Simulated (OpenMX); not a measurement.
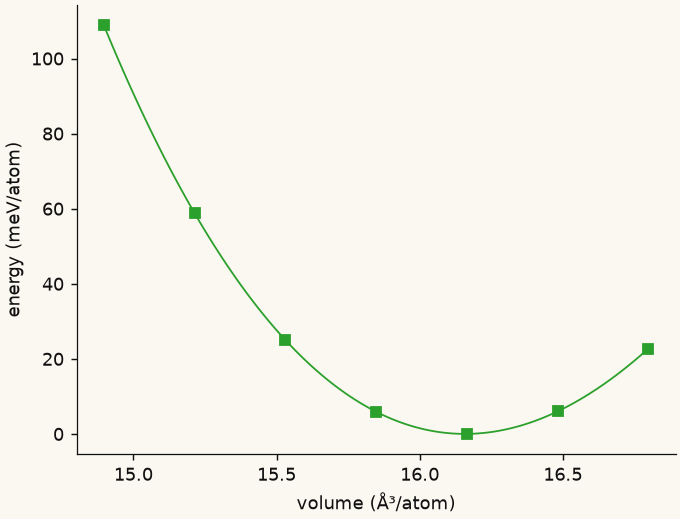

The picture above shows the energy against volume.

How it was computed, with OpenMX 3.8.5: DFT in numerical atomic orbitals with pseudopotentials, no spin polarisation; energies at scaled volumes of the given cell, shape and fractions fixed, counted from the fit's minimum, third-order Birch-Murnaghan fit. Level: PBE.

**For which of these solids was it computed?**
A. AlN, F-43m (No. 216)
B. SiTe₂, P-3m1 (No. 164)
C. W, Im-3m (No. 229)

C, W: energy from 0 meV/atom to 109 meV/atom, V0 16.16 Å³/atom, B0 307 GPa. The others give: SiTe₂, energy from 0.02 meV/atom to 38.13 meV/atom, V0 30.18 Å³/atom, B0 53.4 GPa; AlN, energy from 0.37 meV/atom to 52.48 meV/atom, V0 10.71 Å³/atom, B0 184 GPa.

For SiTe₂, limits of the calculation: few d functions beyond semicore; the atomic fractions, and in a volume scan the shape, are frozen while scaling, which makes layered, chain and framework solids too stiff.

Cost: 21 of the runs behind this (PBE single point) took 34 s to 5 min of wall time each (median 79 s), on one thread of Arm Neoverse V2 or Intel Xeon Platinum 8488C (Sapphire Rapids). Launch command of the longest: `openmx SiTe2.dat -nt 1 > SiTe2.std`. The hosts were shared, so the times are rough.
